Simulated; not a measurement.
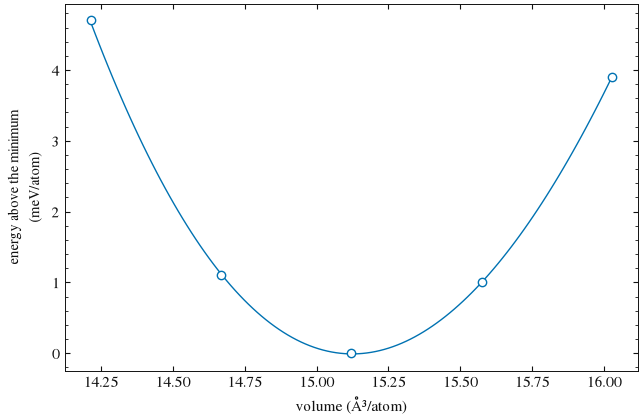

Plotted: energy above the minimum against volume for SiO₂, space group Ama2 (No. 40).

The given structure:
```
CELL_PARAMETERS angstrom
8.29141 0.00000 0.00000
0.00000 4.39672 2.48868
0.00000 -4.39672 2.48868
ATOMIC_POSITIONS crystal
Si 0.93733 0.66901 0.33997
Si 0.43733 0.33997 0.66901
Si 0.56267 0.66901 0.33997
Si 0.06267 0.33997 0.66901
O 0.00000 0.60311 0.60311
O 0.54209 0.03148 0.46370
O 0.25000 0.26256 0.57687
O 0.45791 0.46370 0.03148
O 0.75000 0.57687 0.26256
O 0.04209 0.46370 0.03148
O 0.50000 0.60311 0.60311
O 0.95791 0.03148 0.46370
```

Calculation: third-order Birch-Murnaghan fit to density functional energies at scaled volumes of the given relaxed cell, shape and atoms relaxed at each volume; energies count from the fitted minimum; plane waves with PAW datasets, Γ-centred k mesh. Level: r2SCAN, no spin polarisation.

wave cutoff 500 eV; k mesh 4×6×6; occupations Gaussian; smearing width 0.02 eV.

From this curve and the settings, what does the calculation give for the pressure and gap on the k mesh at the same points?

The pressure falls from 1.72 GPa at volume 14.214 Å³/atom to −1.36 GPa at 16.028 Å³/atom, and changes sign near 15.12 Å³/atom. The gap on the k mesh stays open and runs from 6.602 eV at volume 14.214 Å³/atom to 6.231 eV at 16.028 Å³/atom.

```
volume (Å³/atom)  pressure (GPa)  gap on the k mesh (eV)
          14.214            1.72                   6.602
          14.667            0.81                   6.503
          15.121            0.00                   6.407
          15.574           -0.71                   6.317
          16.028           -1.36                   6.231
```

Wall times with 12 atoms in the input, where recorded: r2SCAN cell relaxation, 1.8 min on 2 threads of Intel Xeon Platinum 8375C (Ice Lake); r2SCAN fixed-volume relaxation (4 runs), 2.5 to 3.1 min each on 2 threads of Arm Neoverse V1. Launch command: `dft run input.yaml --threads 2 --pin off --max-ram 5120MiB --backend cpu --events-out ev --progress --plain --runs-dir out`. The times give a sense of scale, and aren't a controlled comparison. The hosts were shared, and the program was a development build.
